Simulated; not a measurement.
Consider W8O23 (cell with a defect).

Input file:

```
crystal:
  lattice:
    - [0.0, 7.6522618685, 0.0]
    - [-7.6522618685, 3.8261309343, 0.0]
    - [0.0, 3.8261309343, 7.6522618685]
  atoms:
    - { symbol: W, position: [0.5, 0.5, 0.5] }
    - { symbol: W, position: [0.25, 0.5, 0.0] }
    - { symbol: W, position: [0.0, 0.5, 0.5] }
    - { symbol: W, position: [0.75, 0.5, 0.0] }
    - { symbol: W, position: [0.25, 1.0, 0.5] }
    - { symbol: W, position: [0.75, 1.0, 0.5] }
    - { symbol: W, position: [0.5, 1.0, 0.0] }
    - { symbol: W, position: [0.0, 1.0, 0.0] }
    - { symbol: O, position: [0.125, 0.0, 0.75] }
    - { symbol: O, position: [0.875, 0.0, 0.25] }
    - { symbol: O, position: [0.625, 0.0, 0.75] }
    - { symbol: O, position: [0.125, 0.5, 0.25] }
    - { symbol: O, position: [0.625, 0.5, 0.25] }
    - { symbol: O, position: [0.375, 0.5, 0.75] }
    - { symbol: O, position: [0.875, 0.5, 0.75] }
    - { symbol: O, position: [0.75, 0.0, 0.0] }
    - { symbol: O, position: [0.5, 0.0, 0.5] }
    - { symbol: O, position: [0.25, 0.0, 0.0] }
    - { symbol: O, position: [0.0, 0.0, 0.5] }
    - { symbol: O, position: [0.5, 0.5, 0.0] }
    - { symbol: O, position: [0.0, 0.5, 0.0] }
    - { symbol: O, position: [0.75, 0.5, 0.5] }
    - { symbol: O, position: [0.25, 0.5, 0.5] }
    - { symbol: O, position: [0.625, 0.25, 0.5] }
    - { symbol: O, position: [0.375, 0.25, 0.0] }
    - { symbol: O, position: [0.125, 0.25, 0.5] }
    - { symbol: O, position: [0.875, 0.25, 0.0] }
    - { symbol: O, position: [0.375, 0.75, 0.5] }
    - { symbol: O, position: [0.875, 0.75, 0.5] }
    - { symbol: O, position: [0.625, 0.75, 0.0] }
    - { symbol: O, position: [0.125, 0.75, 0.0] }
  host:
    lattice:
      - [3.8261309343, 0.0, 0.0]
      - [0.0, 3.8261309343, 0.0]
      - [0.0, 0.0, 3.8261309343]
    atoms:
      - { symbol: W, position: [0.0, 0.0, 0.0] }
      - { symbol: O, position: [0.0, 0.0, 0.5] }
      - { symbol: O, position: [0.0, 0.5, 0.0] }
      - { symbol: O, position: [0.5, 0.0, 0.0] }
basis:
  ecutwfc: 420
  xc_grid: 2
kpoints:
  mp_grid: { grid: [4, 4, 4], shift: [0.0, 0.0, 0.0] }
hamiltonian:
  xc: pbe
scf:
  occupations: { method: gaussian, width: 0.01 }
output:
  forces: true
  stress: false
  eigenvalues: true
  charged_corrections: { defect_position: [0.375, 0.0, 0.25] }
  write_density: true
  write_potential: true
  elf: true
  volumetric_format: npy
relax:
  adjacent_minimum: "off"
  f_tol: 0.025
  max_steps: 45
```

Run with:

```sh
dft run input.yaml --threads 4 --pin off --max-ram 10240MiB --backend cpu --events-out ev --progress --plain --runs-dir out
```

The fields are those of the run's last geometry, not of the input's.

Theory: DFT PBE, scalar-relativistic, plane waves, PAW.

**What can the converged valence pseudo-density and electron localisation function tell about the bonding?**

W–O (1.88 Å): ρ is about 1.2 e/Å³ halfway; the ELF peaks at about 0.80 in the valence shell of O, 0.5 Å from its nucleus, and drops to about 0.25 between the two atoms.
W–O (1.91 Å): ρ is about 1.1 e/Å³ halfway; the ELF peaks at about 0.80 in the valence shell of O, 0.6 Å from its nucleus, and drops to about 0.25 between the two atoms.
W–O (1.98 Å): ρ is about 0.89 e/Å³ halfway; the ELF peaks at about 0.85 in the valence shell of O, 0.6 Å from its nucleus, and drops to about 0.20 between the two atoms.

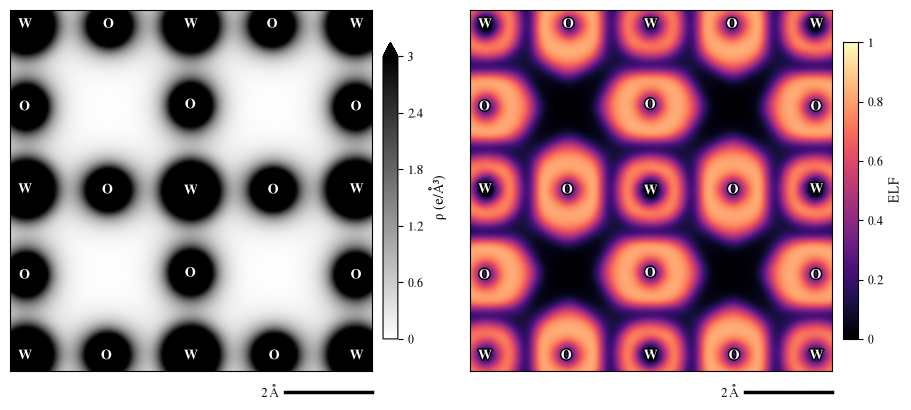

Computed valence pseudo-density and electron localisation function on the (001) plane of the calculation cell, in this order. 

Core electrons are frozen (PAW), and the valence fields are smoothed inside the atomic spheres.

Cost: the PBE relaxation behind this (31 atoms in its input) took 6.1 min of wall time on 4 threads of Intel Xeon at 2.5 GHz (Skylake/Cascade Lake), with a peak memory of 2.1 GiB. The machine was shared, and the program was a development build.
